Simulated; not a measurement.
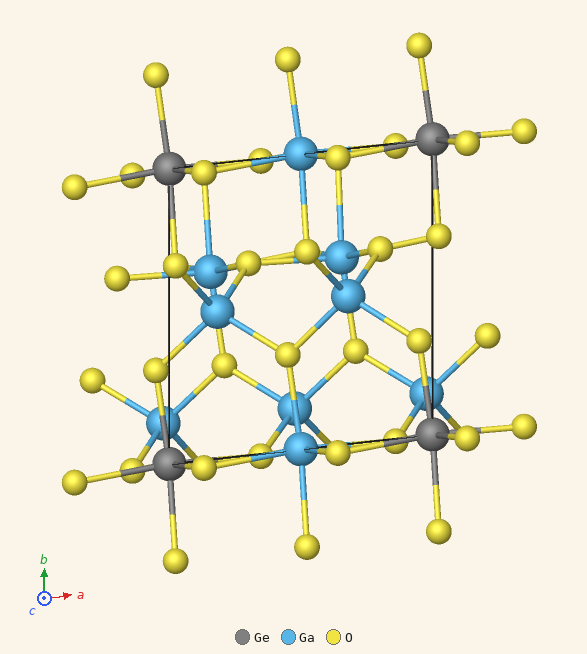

An orthographic ball-and-stick view of the structure, along the c axis. The lines enclose the simulation cell; boundary atoms appear with their images. A few atoms beyond the faces are included.

Size of the cell: a = 6.167 Å, b = 6.415 Å, c = 6.637 Å, α = 71.62°, β = 62.32°, γ = 76.09°.

The composition is Ga7GeO12.

**What is Ge bonded to?**

Six O in a distorted octahedral arrangement at about 1.9 to 2.1 Å.

**Describe the connectivity.**

The bonds build a three-dimensional framework.

The initial geometry was a structure listed in the Materials Project, repeated into a supercell with a point defect put in. The atoms were relaxed in a fixed cell with the program, DFT PBE, scalar-relativistic, plane waves, PAW.

The PBE relaxation behind this (20 atoms in its input) needed 57 s on 4 threads of Arm Neoverse V1, with a peak memory of 0.84 GiB. The host was shared with other jobs. The program was a development build.
